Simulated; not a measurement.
# Geometry relaxation of CdSiP2 (part 1 of 2)

The run: geometry relaxation of CdSiP2 (8 atoms in the cell). Method and program: DFT PBEsol, scalar-relativistic, plane waves, PAW, no spin polarisation.

The structure derives from a Materials Project entry.

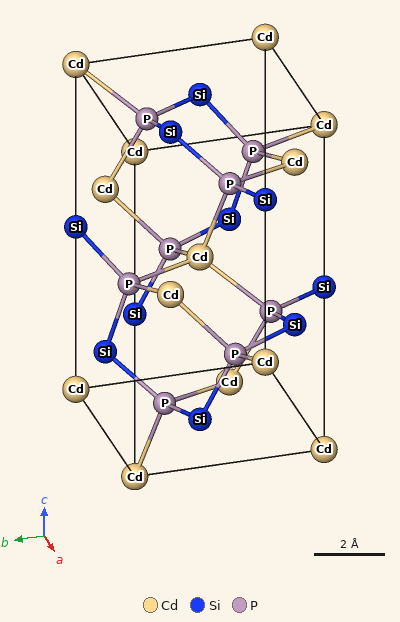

Figure 1. The structure as given in the input (ball-and-stick view of the cell 2 times as large as that of the calculation, set on its symmetry axes, seen at an oblique angle).

**Key numbers**

```tsv
quantity	value
outcome	converged
space group (tolerance 0.01 Å)	I-42d (122)
electrons treated	68
free energy	−20572.9568 eV
Fermi energy	8.294 eV
gap on the k-point mesh	1.24 eV
pressure	0.00 GPa
final volume	167.24 Å³
largest force (length of the vector) at the end	0.002 eV/Å
final cell	a = 6.595 Å, b = 6.595 Å, c = 6.595 Å, α = 129.33°, β = 129.33°, γ = 74.49°
hardware	2 threads of AMD EPYC (Zen 3), 24 GiB of memory available, shared host
wall time	84 s (CPU time 2.8 min)
peak memory	0.71 GiB
```

**Input file**
```yaml
crystal:
  lattice:
    - [-2.8436137418, 2.8436137418, 5.2485579018]
    - [2.8436137418, -2.8436137418, 5.2485579018]
    - [2.8436137418, 2.8436137418, -5.2485579018]
  atoms:
    - { symbol: Cd, position: [0.75, 0.25, 0.5] }
    - { symbol: Cd, position: [0.0, 0.0, 0.0] }
    - { symbol: Si, position: [0.5, 0.5, 0.0] }
    - { symbol: Si, position: [0.25, 0.75, 0.5] }
    - { symbol: P, position: [0.875, 0.8281283, 0.4531283] }
    - { symbol: P, position: [0.1718717, 0.625, 0.0468717] }
    - { symbol: P, position: [0.375, 0.4218717, 0.5468717] }
    - { symbol: P, position: [0.5781283, 0.125, 0.9531283] }
basis:
  ecutwfc: 420
kpoints:
  mp_grid: { grid: [8, 8, 8] }
hamiltonian:
  xc: pbesol
scf:
  occupations: { method: gaussian, width: 0.02 }
output:
  forces: true
  stress: true
  eigenvalues: true
  write_density: true
  write_potential: true
  elf: true
  volumetric_format: npy
relax:
  adjacent_minimum: "off"
  f_tol: 0.005
  max_steps: 80
  cell: { stress_tol: 0.05 }
```

Command:
```bash
dft run input.yaml --threads 2 --pin off --max-ram 5120MiB --backend cpu --events-out ev --progress --plain --runs-dir out
```

**Output**
```
Engine: dft, x86_64-unknown-linux-gnu
Pseudopotentials: kind: paw
Pseudopotential: Cd, paw, valence charge 20, recommended cutoff 420 eV (normal), Cd.paw
Pseudopotential: Si, paw, valence charge 4, recommended cutoff 420 eV (normal), Si.paw
Pseudopotential: P, paw, valence charge 5, recommended cutoff 420 eV (normal), P.paw
Functional definition: PBEsol
  exchange = pbesol_x
  correlation = pbesol_c
Crystal: 8 atoms, lattice volume = 169.762 Å³
Basis set: ecut = 420 eV, 3297 PW (Γ), exchange–correlation on 90×90×90 points (8 copies of the dense FFT grid, shifted against one another)
Bands: 42, of which v1, the nominal top of the filled ones, is band 34 counted from 1 (33 counted from 0)
Symmetry: 8 space group operations
Space group: I-42d (ITA 122), of the structure as read, at distance tolerance 5.5e-5 Å
k-points: 59 of 512 (time reversal used)
Non-local potential: Cd, projectors of the file, l = 0: 3, l = 1: 2, l = 2: 2, l = 3: 1
Non-local potential: Si, projectors of the file, l = 0: 2, l = 1: 2, l = 2: 2
Non-local potential: P, projectors of the file, l = 0: 2, l = 1: 2, l = 2: 2
PAW form: soft (Blöchl's): semilocal exchange-correlation on the pseudo side does not see the compensation charge
PAW frozen core: Cd, regenerated for the run's functional, and the local potential with it (the file was generated under x = pbe(κ = 0.804, μ = 0.2195149727645171), c = pbe(β = 0.06672455060314922))
PAW frozen core: Si, regenerated for the run's functional, and the local potential with it (the file was generated under x = pbe(κ = 0.804, μ = 0.2195149727645171), c = pbe(β = 0.06672455060314922))
PAW frozen core: P, regenerated for the run's functional, and the local potential with it (the file was generated under x = pbe(κ = 0.804, μ = 0.2195149727645171), c = pbe(β = 0.06672455060314922))
PAW one-centre angular grid: Cd, 590 points (default); XC on 64 Gauss nodes
PAW one-centre angular grid: Si, 110 points (default); XC on 64 Gauss nodes
PAW one-centre angular grid: P, 110 points (default); XC on 64 Gauss nodes
Initial density: superposition of atomic densities (neutral atoms: chi_scale 0, normalization atom), corrected by the library's trained network
Initial wavefunctions: pseudopotential atomic-orbital guess
Functional: x = pbesol(κ = 0.804, μ = 0.12345679012345678), c = pbesol(β = 0.046)
SCF iter   1: F=—  HF=-20572.951868 eV  |F-HF|=—  |Δ(HF+E_count)|=         —  Δρ=4.58e-3  dr2=4.58e-2  ethr=1.77e-3  ⟨swp⟩=9.6  Hψ=12459  notcnv=0  defer=3
preconditioner: auto → Resta (q_TF=auto, 2.342 Å⁻¹)  ε∞=5.6  [insulator: Δε(μ)=1.219 eV  Ē_g=9.564 eV  σ=0.020 eV  W_gap=1.00  n_scr=34 (ndim 8)  ℏωp=20.6 eV  f_vac=0.000  D(μ)=0.00/eV (n_scr^D=0)  ε∞_Penn≈5.6]
SCF iter   2: F=—  HF=-20572.938541 eV  |F-HF|=—  |Δ(HF+E_count)|=   1.33e-2  Δρ=1.89e-3  dr2=9.62e-3  ethr=6.74e-5  ⟨swp⟩=3.2  Hψ=4949  notcnv=0  defer=150
SCF iter   3: F=—  HF=-20572.936108 eV  |F-HF|=—  |Δ(HF+E_count)|=   2.43e-3  Δρ=5.39e-4  dr2=8.61e-4  ethr=1.41e-5  ⟨swp⟩=2.0  Hψ=3221  notcnv=0  defer=150
SCF iter   4: F=—  HF=-20572.936052 eV  |F-HF|=—  |Δ(HF+E_count)|=   5.63e-5  Δρ=1.90e-4  dr2=6.03e-5  ethr=1.27e-6  ⟨swp⟩=2.1  Hψ=3787  notcnv=0  defer=150
SCF iter   5: F=—  HF=-20572.936146 eV  |F-HF|=—  |Δ(HF+E_count)|=   9.43e-5  Δρ=5.77e-5  dr2=6.42e-6  ethr=8.87e-8  ⟨swp⟩=2.0  Hψ=3745  notcnv=0  defer=150
SCF iter   6: F=—  HF=-20572.936148 eV  |F-HF|=—  |Δ(HF+E_count)|=   2.60e-6  Δρ=9.78e-6  dr2=1.16e-7  ethr=9.44e-9  ⟨swp⟩=2.0  Hψ=3661  notcnv=0  defer=150
SCF iter   7: F=-20572.936149 eV  HF=-20572.936149 eV  |F-HF|=5.43e-9  |Δ(HF+E_count)|=   2.17e-7  Δρ=1.65e-6  dr2=3.90e-9  ethr=1.47e-10  ⟨swp⟩=16.8  Hψ=18673  notcnv=0
SCF 1 converged in 7 iterations: F = -20572.936149 eV  dr2 = 3.90e-9
  greatest PAW one-centre occupation: 1.000 electrons in one spin orbital (limit 2), on the Cd atom at site 1 (counted from 0), in its partial waves of l = 0
relax step   1: F+E_penalty+E_count = -20572.93614865 eV  Δ(F+E_penalty+E_count) = +0.000e0 eV  max|allowed force component| = 2.343e-1 eV/Å  Δτ_max = 0.0000 Å  P = -1.076 GPa  Ω = 169.762 Å³  (7 SCF iters, dr2 threshold 1.00e-7 eV, accepted)
Crystal: 8 atoms, lattice volume = 166.811 Å³
Basis set: ecut = 420 eV, 3249 PW (Γ), exchange–correlation on 90×90×90 points (8 copies of the dense FFT grid, shifted against one another)
Initial density: handed on by an earlier stage of this run
Initial wavefunctions: those handed on with the density
iter 1 solved again at ethr=6.18e-6 eV; its pass at ethr=3.10e-3 eV (dr2=4.20e-3 eV) is discarded
SCF iter   1: F=—  HF=-20572.957412 eV  |F-HF|=—  |Δ(HF+E_count)|=         —  Δρ=1.78e-3  dr2=4.23e-3  ethr=6.18e-6  ⟨swp⟩=3.1  Hψ=13547  notcnv=0
preconditioner: auto → Resta (q_TF=auto, 2.349 Å⁻¹)  ε∞=5.6  [insulator: Δε(μ)=1.207 eV  Ē_g=9.658 eV  σ=0.020 eV  W_gap=1.00  n_scr=34 (ndim 8)  ℏωp=20.7 eV  f_vac=0.000  D(μ)=0.00/eV (n_scr^D=0)  ε∞_Penn≈5.6]
SCF iter   2: F=—  HF=-20572.956580 eV  |F-HF|=—  |Δ(HF+E_count)|=   8.31e-4  Δρ=8.76e-4  dr2=1.01e-3  ethr=6.18e-6  ⟨swp⟩=2.8  Hψ=3810  notcnv=0
SCF iter   3: F=—  HF=-20572.956428 eV  |F-HF|=—  |Δ(HF+E_count)|=   1.52e-4  Δρ=2.47e-4  dr2=9.10e-5  ethr=1.48e-6  ⟨swp⟩=1.6  Hψ=3319  notcnv=0
SCF iter   4: F=—  HF=-20572.956485 eV  |F-HF|=—  |Δ(HF+E_count)|=   5.68e-5  Δρ=5.53e-5  dr2=7.41e-6  ethr=1.34e-7  ⟨swp⟩=2.7  Hψ=4667  notcnv=0
SCF iter   5: F=-20572.956488 eV  HF=-20572.956487 eV  |F-HF|=3.13e-7  |Δ(HF+E_count)|=   2.70e-6  Δρ=1.69e-5  dr2=5.08e-7  ethr=1.18e-9  ⟨swp⟩=11.4  Hψ=20981  notcnv=0
SCF 2 converged in 5 iterations: F = -20572.956488 eV  dr2 = 5.08e-7
relax step   2: F+E_penalty+E_count = -20572.95648772 eV  Δ(F+E_penalty+E_count) = -2.034e-2 eV  max|allowed force component| = 1.461e-2 eV/Å  Δτ_max = 0.0249 Å  P = +0.198 GPa  Ω = 166.811 Å³  energy of the carried Pulay correction = +5.815e-4 eV  (5 SCF iters, dr2 threshold 8.00e-7 eV, accepted)
Crystal: 8 atoms, lattice volume = 167.179 Å³
Basis set: ecut = 420 eV, 3273 PW (Γ), exchange–correlation on 90×90×90 points (8 copies of the dense FFT grid, shifted against one another)
iter 1 solved again at ethr=2.09e-7 eV; its pass at ethr=3.10e-3 eV (dr2=1.42e-4 eV) is discarded
SCF iter   1: F=—  HF=-20572.957284 eV  |F-HF|=—  |Δ(HF+E_count)|=         —  Δρ=2.68e-4  dr2=1.17e-4  ethr=2.09e-7  ⟨swp⟩=3.4  Hψ=13328  notcnv=0
preconditioner: auto → Resta (q_TF=auto, 2.348 Å⁻¹)  ε∞=5.6  [insulator: Δε(μ)=1.230 eV  Ē_g=9.658 eV  σ=0.020 eV  W_gap=1.00  n_scr=34 (ndim 8)  ℏωp=20.7 eV  f_vac=0.000  D(μ)=0.00/eV (n_scr^D=0)  ε∞_Penn≈5.6]
SCF iter   2: F=—  HF=-20572.957266 eV  |F-HF|=—  |Δ(HF+E_count)|=   1.86e-5  Δρ=1.54e-4  dr2=3.70e-5  ethr=1.72e-7  ⟨swp⟩=1.3  Hψ=2826  notcnv=0
SCF iter   3: F=—  HF=-20572.957261 eV  |F-HF|=—  |Δ(HF+E_count)|=   4.45e-6  Δρ=3.31e-5  dr2=1.38e-6  ethr=5.45e-8  ⟨swp⟩=2.4  Hψ=3759  notcnv=0
SCF iter   4: F=-20572.957261 eV  HF=-20572.957261 eV  |F-HF|=1.67e-8  |Δ(HF+E_count)|=   5.21e-8  Δρ=8.93e-6  dr2=1.43e-7  ethr=5.39e-10  ⟨swp⟩=12.9  Hψ=19258  notcnv=0
SCF 3 converged in 4 iterations: F = -20572.957261 eV  dr2 = 1.43e-7
relax step   3: F+E_penalty+E_count = -20572.95726112 eV  Δ(F+E_penalty+E_count) = -7.734e-4 eV  max|allowed force component| = 7.659e-3 eV/Å  Δτ_max = 0.0018 Å  P = +0.034 GPa  Ω = 167.179 Å³  energy of the carried Pulay correction = +5.084e-4 eV  (4 SCF iters, dr2 threshold 3.66e-7 eV, accepted)
Crystal: 8 atoms, lattice volume = 167.240 Å³
iter 1 solved again at ethr=2.79e-8 eV; its pass at ethr=3.10e-3 eV (dr2=1.90e-5 eV) is discarded
SCF iter   1: F=—  HF=-20572.957238 eV  |F-HF|=—  |Δ(HF+E_count)|=         —  Δρ=8.59e-5  dr2=1.54e-5  ethr=2.79e-8  ⟨swp⟩=3.0  Hψ=12490  notcnv=0
preconditioner: auto → Resta (q_TF=auto, 2.348 Å⁻¹)  ε∞=5.6  [insulator: Δε(μ)=1.240 eV  Ē_g=9.656 eV  σ=0.020 eV  W_gap=1.00  n_scr=34 (ndim 8)  ℏωp=20.7 eV  f_vac=0.000  D(μ)=0.00/eV (n_scr^D=0)  ε∞_Penn≈5.6]
SCF iter   2: F=—  HF=-20572.957255 eV  |F-HF|=—  |Δ(HF+E_count)|=   1.71e-5  Δρ=4.96e-5  dr2=4.60e-6  ethr=2.27e-8  ⟨swp⟩=1.2  Hψ=2492  notcnv=0
SCF iter   3: F=—  HF=-20572.957303 eV  |F-HF|=—  |Δ(HF+E_count)|=   4.86e-5  Δρ=6.88e-6  dr2=8.64e-8  ethr=6.76e-9  ⟨swp⟩=2.0  Hψ=3254  notcnv=0
SCF iter   4: F=-20572.957303 eV  HF=-20572.957303 eV  |F-HF|=1.41e-9  |Δ(HF+E_count)|=   1.45e-8  Δρ=1.25e-6  dr2=2.33e-9  ethr=2.24e-11  ⟨swp⟩=11.5  Hψ=17166  notcnv=0
SCF 4 converged in 4 iterations: F = -20572.957303 eV  dr2 = 2.33e-9
relax step   4: F+E_penalty+E_count = -20572.95730339 eV  Δ(F+E_penalty+E_count) = -4.227e-5 eV  max|allowed force component| = 1.737e-3 eV/Å  Δτ_max = 0.0006 Å  P = +0.005 GPa  Ω = 167.240 Å³  energy of the carried Pulay correction = +4.964e-4 eV  (4 SCF iters, dr2 threshold 1.52e-8 eV, accepted)
Initial wavefunctions: pseudopotential atomic-orbital guess (no wavefunctions were taken with the density)
iter 1 solved again at ethr=1.91e-7 eV; its pass at ethr=3.10e-3 eV (dr2=1.30e-4 eV) is discarded
SCF iter   1: F=—  HF=-20572.956783 eV  |F-HF|=—  |Δ(HF+E_count)|=         —  Δρ=2.23e-5  dr2=1.35e-7  ethr=1.91e-7  ⟨swp⟩=3.9  Hψ=19448  notcnv=0
SCF iter   2: F=—  HF=-20572.956835 eV  |F-HF|=—  |Δ(HF+E_count)|=   5.10e-5  Δρ=1.07e-5  dr2=3.62e-8  ethr=1.98e-10  ⟨swp⟩=3.0  Hψ=5175  notcnv=0
SCF iter   3: F=—  HF=-20572.956835 eV  |F-HF|=—  |Δ(HF+E_count)|=   4.29e-8  Δρ=3.00e-6  dr2=2.44e-9  ethr=5.33e-11  ⟨swp⟩=2.6  Hψ=3919  notcnv=0
SCF iter   4: F=—  HF=-20572.956835 eV  |F-HF|=—  |Δ(HF+E_count)|=   3.47e-9  Δρ=2.46e-7  dr2=9.06e-11  ethr=3.59e-12  ⟨swp⟩=2.3  Hψ=4406  notcnv=0
SCF iter   5: F=-20572.956835 eV  HF=-20572.956835 eV  |F-HF|=7.28e-12  |Δ(HF+E_count)|=  6.18e-11  Δρ=6.57e-8  dr2=8.25e-12  ethr=1.00e-12  ⟨swp⟩=8.2  Hψ=13308  notcnv=0
SCF 5 converged in 5 iterations: F = -20572.956835 eV  dr2 = 8.25e-12
relax step   5: F+E_penalty+E_count = -20572.95683457 eV  Δ(F+E_penalty+E_count) = +4.688e-4 eV  max|allowed force component| = 1.747e-3 eV/Å  Δτ_max = 0.0000 Å  P = +0.002 GPa  Ω = 167.240 Å³  stress off target by 3.39e-3 GPa  SCF on the basis re-selected at this cell (its energy is not comparable with the rows above)  (5 SCF iters)
```

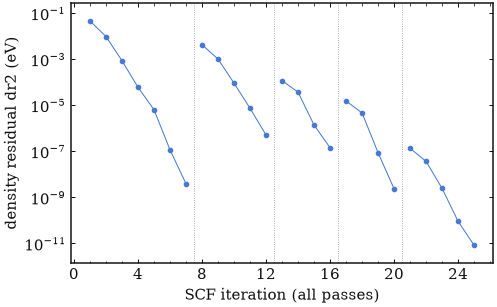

Figure 2. Convergence of the self-consistent field: density residual dr2 against the SCF iteration. The dotted lines part the SCF passes of the relaxation: geometry steps, rejected trials and re-solves on a re-selected basis. The 5 passes take 4 to 7 iterations each, 25 in all.

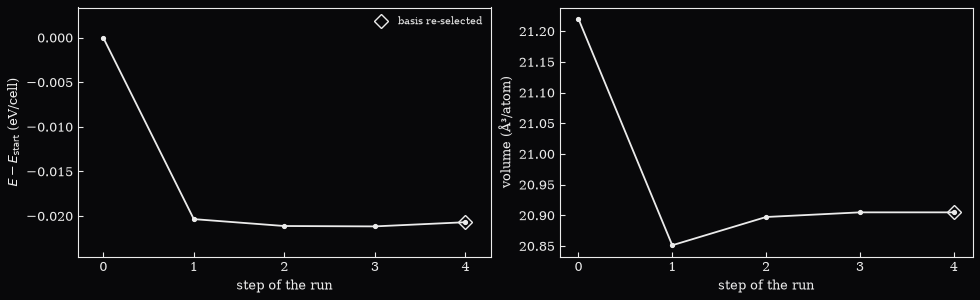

Figure 3. Progress of the relaxation, step by step (the first geometry is step 0 here and step 1 in the log).

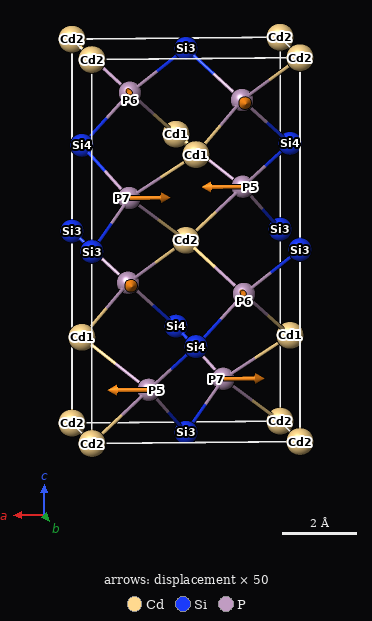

Figure 4. The starting structure with the displacements (without the part carried along by the change of the cell) as orange arrows, magnified 50 times (ball-and-stick view of the cell 2 times as large as that of the calculation, set on its symmetry axes, seen at an oblique angle). The energy falls by 21.2 meV per cell of the calculation in 3 geometry steps. The largest force component goes from 0.23 to 0.0017 eV/Å. The pressure goes from −1.08 to 0.00 GPa. The largest moves relative to the cell, 0.024 Å, are those of P5, P6, P7 and P8. Cd and Si stay in place. The volume changes by −1.5 %, with a = b 5.687 → 5.644 Å (−0.8 %), c 10.497 → 10.499 Å (0.0 %). Among the contacts that change: Cd1–P5 2.568 → 2.538 Å. The space group stays I-42d (No. 122). A last SCF at the same geometry on a re-selected plane-wave basis shifts the energy by +0.5 meV per cell of the calculation. (Atoms are counted from 1 in the order of the input.)
